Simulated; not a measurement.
# TiN: a changed input and its effect

System: TiN (2 atoms in the cell).
Method of the first run: DFT PBEsol, scalar-relativistic, plane waves, PAW, no spin polarisation.

The structure derives from an entry of the Crystallography Open Database. Text and figures count atoms from 1; the logs count them from 0 in places.

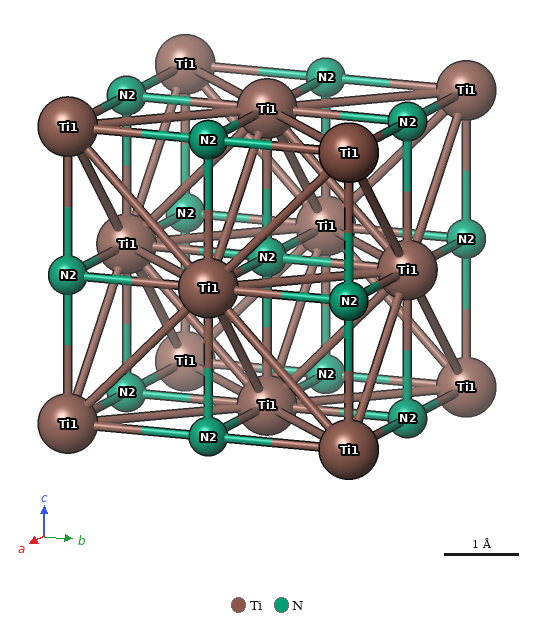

Figure 1. The structure as given in the input (ball-and-stick view of the cell 4 times as large as that of the calculation, set on its symmetry axes, seen slightly off an axis; atoms are numbered from 1 in the order of the input). Near neighbours in the crystal (not all of them lie inside the picture): Ti has 6 N at 2.08 Å and 12 Ti at 2.94 Å; N has 6 Ti at 2.08 Å.

Input file, the first run:
```yaml
crystal:
  lattice:
    - [0.0, 2.0807329321, 2.0807329321]
    - [2.0807329321, 0.0, 2.0807329321]
    - [2.0807329321, 2.0807329321, 0.0]
  atoms:
    - { symbol: Ti, position: [0.0, 0.0, 0.0] }
    - { symbol: "N", position: [0.5, 0.5, 0.5] }
basis:
  ecutwfc: 420
kpoints:
  mp_grid: { grid: [18, 18, 18] }
hamiltonian:
  xc: pbesol
scf:
  occupations: { method: gaussian, width: 0.1 }
output:
  forces: true
  stress: true
  eigenvalues: true
```

Command:
```bash
dft run input.yaml --threads 1 --pin off --max-ram 2560MiB --backend cpu --events-out ev --progress --plain --runs-dir out
```

Hardware: 1 thread of Intel Xeon @ 2.50GHz (Skylake/Cascade Lake), 192 GiB of memory available, shared host.

Output, shortened to warnings, some set-up lines, iterations and results (the first run):
```
Basis set: ecut = 420 eV, 339 PW (Γ), exchange–correlation on 40×40×40 points (8 copies of the dense FFT grid, shifted against one another)
Symmetry: 48 space group operations
k-points: 195 of 5832
Initial density: superposition of atomic densities (neutral atoms: chi_scale 0, normalization atom), corrected by the library's trained network
[...]
SCF iter   1: F=—  HF=-2856.216602 eV  |F-HF|=—  |Δ(HF+E_count)|=         —  Δρ=1.31e-2  dr2=2.86e-2  ethr=1.77e-3  ⟨swp⟩=4.4  Hψ=12358  notcnv=0
SCF iter   2: F=—  HF=-2856.211082 eV  |F-HF|=—  |Δ(HF+E_count)|=   5.52e-3  Δρ=7.41e-3  dr2=1.05e-2  ethr=1.68e-4  ⟨swp⟩=1.9  Hψ=4687  notcnv=0  defer=67
SCF iter   3: F=—  HF=-2856.208819 eV  |F-HF|=—  |Δ(HF+E_count)|=   2.26e-3  Δρ=9.82e-4  dr2=2.03e-4  ethr=6.19e-5  ⟨swp⟩=2.1  Hψ=3051  notcnv=0  defer=67
SCF iter   4: F=—  HF=-2856.208790 eV  |F-HF|=—  |Δ(HF+E_count)|=   2.91e-5  Δρ=9.20e-5  dr2=1.02e-6  ethr=1.19e-6  ⟨swp⟩=2.1  Hψ=2944  notcnv=0  defer=67
SCF iter   5: F=—  HF=-2856.208790 eV  |F-HF|=—  |Δ(HF+E_count)|=   6.88e-8  Δρ=8.16e-6  dr2=7.84e-9  ethr=6.02e-9  ⟨swp⟩=2.1  Hψ=3250  notcnv=0  defer=67
SCF iter   6: F=-2856.208790 eV  HF=-2856.208790 eV  |F-HF|=2.52e-10  |Δ(HF+E_count)|=  6.76e-10  Δρ=1.65e-6  dr2=3.53e-10  ethr=4.61e-11  ⟨swp⟩=2.8  Hψ=8614  notcnv=0
SCF 1 converged in 6 iterations: F = -2856.208790 eV  dr2 = 3.53e-10
SCF converged after 6 iterations
Free energy (F): -2856.208790 eV
Harris-Foulkes:  -2856.208790 eV  (|F-HF|=2.52e-10)
Internal energy: -2856.204955 eV  (E = F + TS)
E sigma→0 (E₀):  -2856.206872 eV
Entropy (-TS):   -0.003835 eV (-1.917 meV/atom)
Fermi energy:    18.129453 eV
--- Per-component energies (eV) ---
  E_band       = -74.758993
  E_kinetic    = 409.349731
  E_local      = -749.271333  (includes V_loc(G=0)·N_el)
  E_nonlocal   = 52.771063
  E_hartree    = 301.613311
  E_xc         = -159.488748
  E_vxc        = -201.924951  (∫ρ·V_xc dr)
  E_paw        = -1144.536056  (= ΣΔE_a)
  E_vpaw       = -188.910847  (= ΣTr[D̂ρ^β])
  E_aug_tail   = 0.000200  (compensation charges beyond the density's cutoff)
  E_ewald      = -1566.810607
  E_core_change = 0.167483  (= ΣΔE_core)
  E_smearing   = -0.003835  (= −TS)
  E_closure    = 0.000000  (closes the sum)
  Σ components = -2856.208790   (vs F -2856.208790, Δ=0.00e0)
--- Forces (eV/Å), atoms counted from 1 ---
  atom   1  Ti    -0.00000000    -0.00000000     0.00000000
  atom   2  N      0.00000000     0.00000000     0.00000000
  max |Σ_I F_I| component: 6.77e-30 eV/Å
--- Stress (GPa, compression-positive) ---
        9.750640      -0.000000      -0.000000
       -0.000000       9.750640       0.000000
       -0.000000       0.000000       9.750640
  P = ⅓ Tr σ = 9.7506 GPa (97.506 kbar)
```

For the second run the input was changed thus:
```diff
-    - [0.0, 2.0807329321, 2.0807329321]
-    - [2.0807329321, 0.0, 2.0807329321]
-    - [2.0807329321, 2.0807329321, 0.0]
+    - [0.0, 2.1227792691, 2.1227792691]
+    - [2.1227792691, 0.0, 2.1227792691]
+    - [2.1227792691, 2.1227792691, 0.0]
```

Predict how the results change.

With the same functional and potentials, the second run lies 0.8 meV per atom lower. The pressure goes from 9.75 to −8.33 GPa. The volume per atom goes from 9.01 to 9.57 Å³. The cell is scaled evenly with the atoms at fixed fractional positions, so −ΔP/Δ ln V estimates the bulk modulus midway between the two volumes: about 300 GPa. The number of SCF iterations is the same.

Output, shortened to warnings, some set-up lines, iterations and results (the second run):
```
Basis set: ecut = 420 eV, 339 PW (Γ), exchange–correlation on 48×48×48 points (8 copies of the dense FFT grid, shifted against one another)
Symmetry: 48 space group operations
k-points: 195 of 5832
Initial density: superposition of atomic densities (neutral atoms: chi_scale 0, normalization atom), corrected by the library's trained network
[...]
SCF iter   1: F=—  HF=-2856.219443 eV  |F-HF|=—  |Δ(HF+E_count)|=         —  Δρ=1.36e-2  dr2=3.42e-2  ethr=1.77e-3  ⟨swp⟩=4.4  Hψ=12348  notcnv=0
SCF iter   2: F=—  HF=-2856.213076 eV  |F-HF|=—  |Δ(HF+E_count)|=   6.37e-3  Δρ=7.67e-3  dr2=1.25e-2  ethr=2.01e-4  ⟨swp⟩=2.0  Hψ=4844  notcnv=0  defer=67
SCF iter   3: F=—  HF=-2856.210479 eV  |F-HF|=—  |Δ(HF+E_count)|=   2.60e-3  Δρ=1.06e-3  dr2=2.66e-4  ethr=7.37e-5  ⟨swp⟩=2.0  Hψ=2961  notcnv=0  defer=67
SCF iter   4: F=—  HF=-2856.210436 eV  |F-HF|=—  |Δ(HF+E_count)|=   4.24e-5  Δρ=9.87e-5  dr2=1.28e-6  ethr=1.57e-6  ⟨swp⟩=2.1  Hψ=2962  notcnv=0  defer=67
SCF iter   5: F=—  HF=-2856.210437 eV  |F-HF|=—  |Δ(HF+E_count)|=   7.71e-7  Δρ=9.71e-6  dr2=1.26e-8  ethr=7.55e-9  ⟨swp⟩=2.1  Hψ=3235  notcnv=0  defer=67
SCF iter   6: F=-2856.210437 eV  HF=-2856.210437 eV  |F-HF|=2.72e-10  |Δ(HF+E_count)|=   1.00e-9  Δρ=1.65e-6  dr2=3.81e-10  ethr=7.43e-11  ⟨swp⟩=3.0  Hψ=8887  notcnv=0
SCF 1 converged in 6 iterations: F = -2856.210437 eV  dr2 = 3.81e-10
SCF converged after 6 iterations
Free energy (F): -2856.210437 eV
Harris-Foulkes:  -2856.210437 eV  (|F-HF|=2.72e-10)
Internal energy: -2856.206229 eV  (E = F + TS)
E sigma→0 (E₀):  -2856.208333 eV
Entropy (-TS):   -0.004208 eV (-2.104 meV/atom)
Fermi energy:    16.942697 eV
--- Per-component energies (eV) ---
  E_band       = -93.612029
  E_kinetic    = 405.345614
  E_local      = -789.313047  (includes V_loc(G=0)·N_el)
  E_nonlocal   = 52.525241
  E_hartree    = 313.208919
  E_xc         = -158.370039
  E_vxc        = -200.435020  (∫ρ·V_xc dr)
  E_paw        = -1143.994148  (= ΣΔE_a)
  E_vpaw       = -188.153359  (= ΣTr[D̂ρ^β])
  E_aug_tail   = 0.000206  (compensation charges beyond the density's cutoff)
  E_ewald      = -1535.776458
  E_core_change = 0.167483  (= ΣΔE_core)
  E_smearing   = -0.004208  (= −TS)
  E_closure    = 0.000000  (closes the sum)
  Σ components = -2856.210437   (vs F -2856.210437, Δ=0.00e0)
--- Forces (eV/Å), atoms counted from 1 ---
  atom   1  Ti    -0.00000000    -0.00000000     0.00000000
  atom   2  N      0.00000000    -0.00000000    -0.00000000
  max |Σ_I F_I| component: 7.69e-30 eV/Å
--- Stress (GPa, compression-positive) ---
       -8.331047       0.000000      -0.000000
       -0.000000      -8.331047      -0.000000
       -0.000000      -0.000000      -8.331047
  P = ⅓ Tr σ = -8.3310 GPa (-83.310 kbar)
```

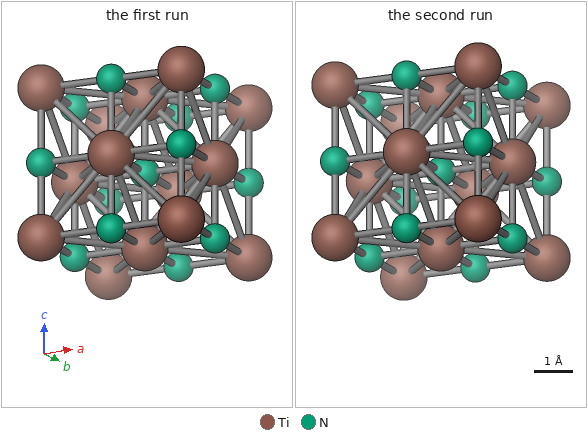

Figure 2. The two input geometries at one scale (ball-and-stick view of the cell 4 times as large as that of the calculation, set on its symmetry axes, seen at an oblique angle). No atom moves by more than 0.005 Å relative to the cell. The drawn cell changes as follows: a = b = c 4.161 → 4.246 Å (+2.0 %); the volume changes by +6.2 %. Among the contacts that change: Ti–Ti 2.943 → 3.002 Å, N–Ti 2.081 → 2.123 Å.

The two runs side by side:

| quantity | the first run | the second run |
| --- | --- | --- |
| outcome | converged | converged |
| free energy per atom (eV) | −1428.1044 | −1428.1052 |
| energy per atom, smearing taken to zero (eV) | −1428.1034 | −1428.1042 |
| gap on the mesh (eV) | 0.00 | 0.00 |
| pressure (GPa) | 9.75 | −8.33 |
| volume per atom (Å³) | 9.01 | 9.57 |
| largest force (eV/Å) | 0.000 | 0.000 |
| SCF iterations | 6 | 6 |
| irreducible k-points | 195 | 195 |
| plane waves at Γ | 339 | 339 |
| wall time (shared host) | 6.1 s | 5.6 s |

For both runs: The cell holds an odd number of electrons but the run has no spin polarisation. For the first run: The cell is under a pressure of 9.8 GPa at this level, so it is not at its volume of zero pressure. For the second run: The cell is under a tension of 8.3 GPa at this level, so it is not at its volume of zero pressure.
